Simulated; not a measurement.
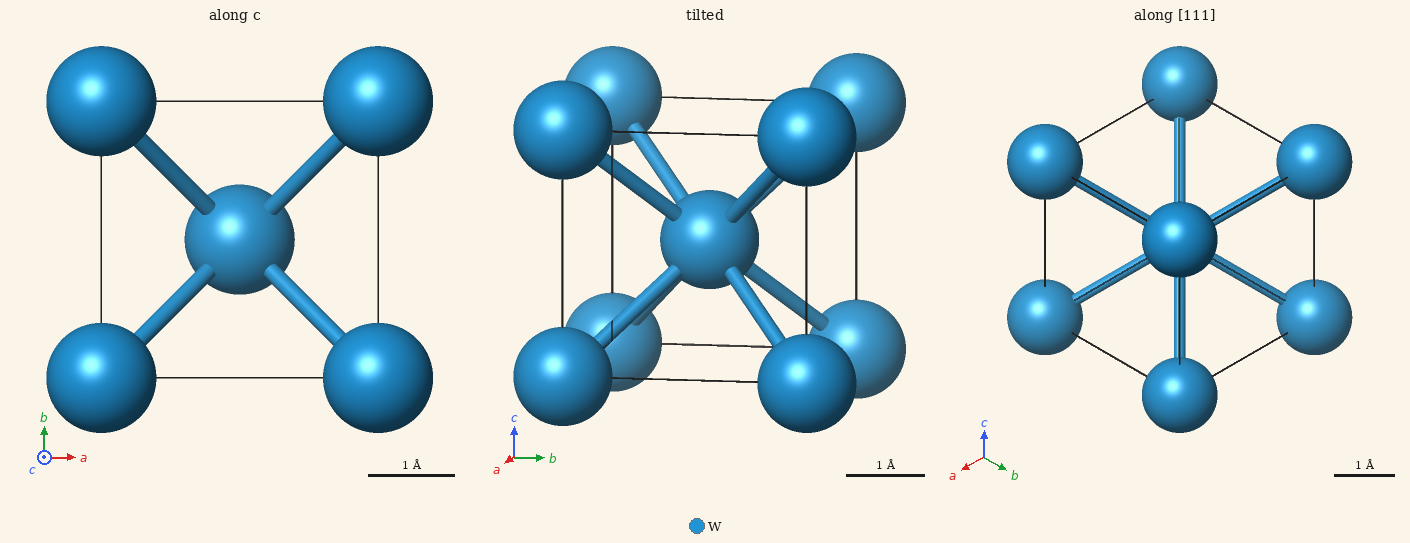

Figure: ball-and-stick view along the c axis, slightly off an axis and along [111]. Atoms at the boundary of the conventional unit cell (the box) are drawn once for each face, edge or corner they touch.

Unit-cell dimensions: a = 3.222 Å, b = 3.222 Å, c = 3.222 Å, α = 90.00°, β = 90.00°, γ = 90.00°.

Treated as bonds: W–W up to 3.13 Å (cut-off distances).

Determine the atoms per cell.

Answer. 2 (tungsten), counting shared atoms by their share.

What are the crystal system and the lattice centring?

Answer. Body-centred cubic.

What is the Hermann-Mauguin symbol of the space group?

Answer. Im-3m (No. 229), with W on 2a.

Name the structure type.

Answer. Body-centred cubic (W type).

Describe the environment of the W atoms.

Answer. Eight W in a cubic arrangement at about 2.8 Å. Not all metal-metal contacts are counted.

The structure was taken from a structure as deposited in the Crystallography Open Database. The cell was then strained or its atoms displaced on purpose. The program was used for an electronic-structure calculation on it.

At this level of theory the cell isn't at rest (stretched, at -10 GPa), so its distances can differ from those at equilibrium, the more so the softer the solid.

Time and hardware: the PBE single point behind this took 4.1 s of wall time on one thread of Intel Xeon 6975P-C (Granite Rapids), with a peak memory of 0.49 GiB. Command: `dft run input.yaml --threads 1 --pin off --max-ram 2560MiB --backend cpu --events-out ev --progress --plain --runs-dir out`. The host was shared, and the program was a development build.
